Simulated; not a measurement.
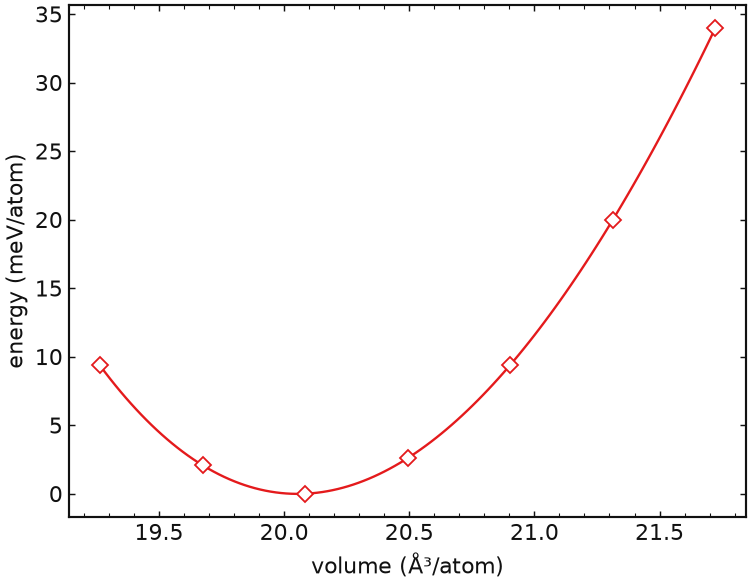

The picture above shows the energy against volume for AlP, space group P6_3mc (No. 186).

The given structure:
```cif
data_structure
_symmetry_space_group_name_H-M 'P 1'
_symmetry_Int_Tables_number 1
_cell_length_a 3.8635
_cell_length_b 3.8635
_cell_length_c 6.3414
_cell_angle_alpha 90.000
_cell_angle_beta 90.000
_cell_angle_gamma 120.000
_cell_volume 81.97
loop_
_atom_site_label
_atom_site_type_symbol
_atom_site_fract_x
_atom_site_fract_y
_atom_site_fract_z
_atom_site_occupancy
P1 P 0.66667 0.33333 0.87493 1
P2 P 0.33333 0.66667 0.37493 1
Al1 Al 0.66667 0.33333 0.50007 1
Al2 Al 0.33333 0.66667 0.00007 1
```

Method: plane-wave DFT, no spin polarisation; energies at scaled volumes of the given cell, shape and fractions fixed, counted from the fit's minimum, third-order Birch-Murnaghan fit. Level: LDA.

| setting | value |
| --- | --- |
| k mesh | 8×8×4 |
| occupations | Fermi–Dirac |
| smearing width | 0.05 eV |
| potentials | built-in PAW |
| wave cutoff | 420 eV |
| density cutoff | 1680 eV |

This calculation gives: equilibrium volume 20.05 Å³/atom and bulk modulus 90.0 GPa.

Now the level changes from LDA to PBEsol. The second calculation uses k mesh 8×8×4. Predict the effect.

The equilibrium volume rises from 20.05 to 20.46 Å³/atom (+2.0 %) and the bulk modulus falls from 90.0 to 86.8 GPa (−3.6 %).

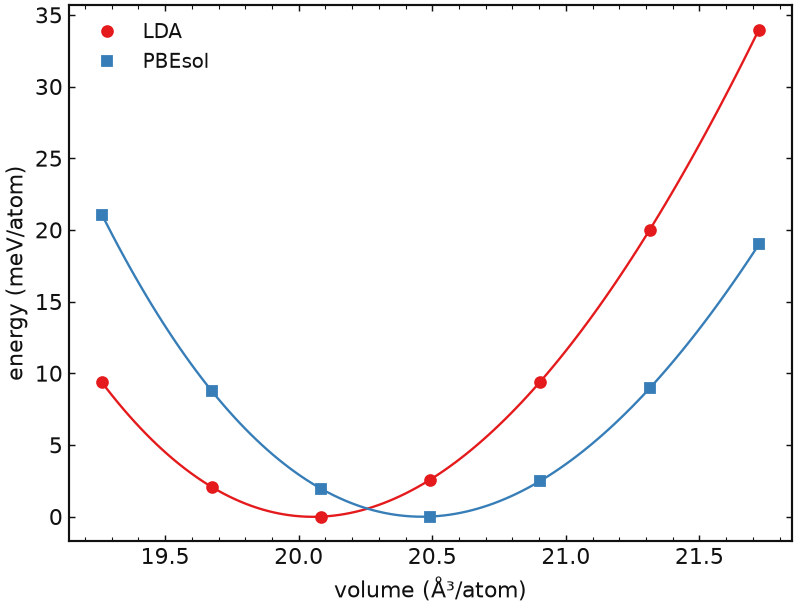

The two results together.

For both, limits of the calculation: shape and atomic fractions are frozen while scaling, which makes layered, chain and framework solids too stiff.

V0 and the bulk modulus come from third-order Birch–Murnaghan fits.

Wall time of the runs with 4 atoms in the input: LDA single point (7 runs), 1.8 to 2.5 s each; PBEsol single point (7 runs), 1.9 to 2.7 s each; LDA equation of state, 14 s; PBEsol equation of state, 15 s. They ran on one thread of Intel Xeon at 2.3 GHz. The times give a sense of scale, and aren't a controlled comparison. The hosts were shared with other jobs. The program was a development build.
